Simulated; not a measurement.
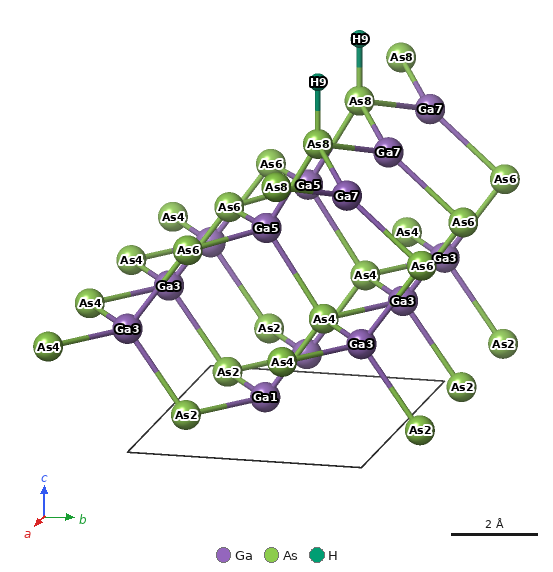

This is the input geometry for a constrained relaxation of a slab of composition Ga4As4H (cut from the F-43m phase). Style: ball-and-stick. Shown: the 2 × 1 repeat of the cell, outlined in the plane, without the vacuum, slightly off an axis.

Case: H put at a top As site. The slab is the (1 1 0) face of GaAs with H on it. 4 atoms are held fixed.

Method: DFT PBEsol, scalar-relativistic, plane waves, PAW.

Input
```yaml
crystal:
  lattice:
    - [4.0010046536, 0.0, 0.0]
    - [0.0, 5.6582750442, 0.0]
    - [0.0, 0.0, 25.0015069804]
  atoms:
    - { symbol: Ga, position: [0.5, 0.5, 0.3399795063] }
    - { symbol: As, position: [0.0, 0.25, 0.3399795063] }
    - { symbol: Ga, position: [0.0, 0.0, 0.4199947761] }
    - { symbol: As, position: [0.5, 0.75, 0.4199947761] }
    - { symbol: Ga, position: [0.5, 0.505245758, 0.5045739962] }
    - { symbol: As, position: [0.0, 0.2576006617, 0.5000867166] }
    - { symbol: Ga, position: [0.0, -0.0621055616, 0.5634242047] }
    - { symbol: As, position: [0.5, 0.7252137995, 0.5894063527] }
    - { symbol: H, position: [0.5, 0.7252137995, 0.6494027361], spin: 1.0 }
basis:
  ecutwfc: 420
kpoints:
  mp_grid: { grid: [7, 5, 1] }
hamiltonian:
  xc: pbesol
scf:
  occupations: { method: gaussian, width: 0.05 }
output:
  forces: true
  eigenvalues: true
  populations: true
magnetization:
  spin_polarized: true
relax:
  adjacent_minimum: "off"
  f_tol: 0.03
  max_steps: 70
  constraints: [{ sites: [0, 1, 2, 3] }]
efield:
  axis: 3
  dipole_correction: true
  ramp_width: 0.04
```

Launched with:
```bash
dft run input.yaml --threads 2 --pin off --max-ram 5120MiB --backend cpu --events-out ev --progress --plain --runs-dir out
```

Where does the constrained relaxation end?

Over 9 accepted moves (10 points after the start) the energy falls by 0.605 eV per cell of the calculation. The largest force component left free by the constraints goes from 0.88 to 0.0073 eV/Å. 1 step only repeated the SCF at the same geometry. The atom that moves furthest is H9 (0.98 Å at 48° to the normal (−c side)). Largest moves by element: H 0.98 Å, Ga 0.73 Å, As 0.41 Å. The cell doesn't change. Among the contacts that change: As4–Ga5 2.528 → 2.460 Å, As6–Ga7 2.404 → 2.463 Å, Ga7–As8 2.423 → 2.463 Å, Ga5–As8 2.459 → 2.487 Å. Bond angles that change, for instance: Ga5–As8–H9 149.6° → 101.3°, Ga5–As8–Ga7 91.2° → 116.4°, As6–Ga7–As8 123.4° → 102.1°. The program noted that the starting moments weren't kept.

The end point in the same view:

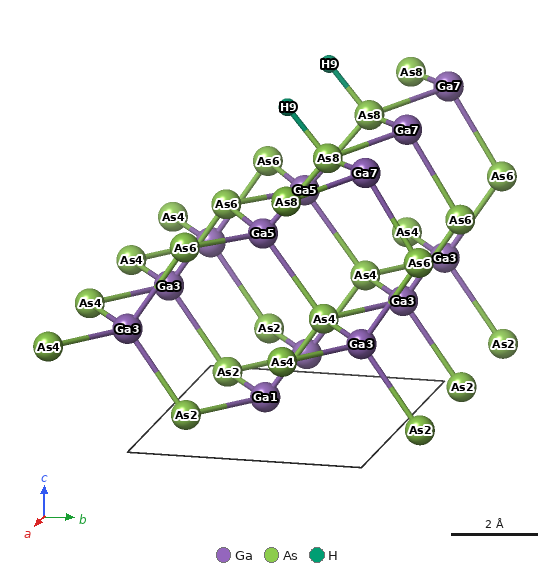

Limits of the set-up: the periodic images lie only 4.0 Å apart, so the values are limited by the cell's size.

Run time: the PBEsol relaxation behind this (9 atoms in its input) took 6.7 min (wall time) on 2 threads of Intel Xeon 6975P-C (Granite Rapids), with a peak memory of 1.5 GiB. The host was shared, so the time is rough. The program was a development build.
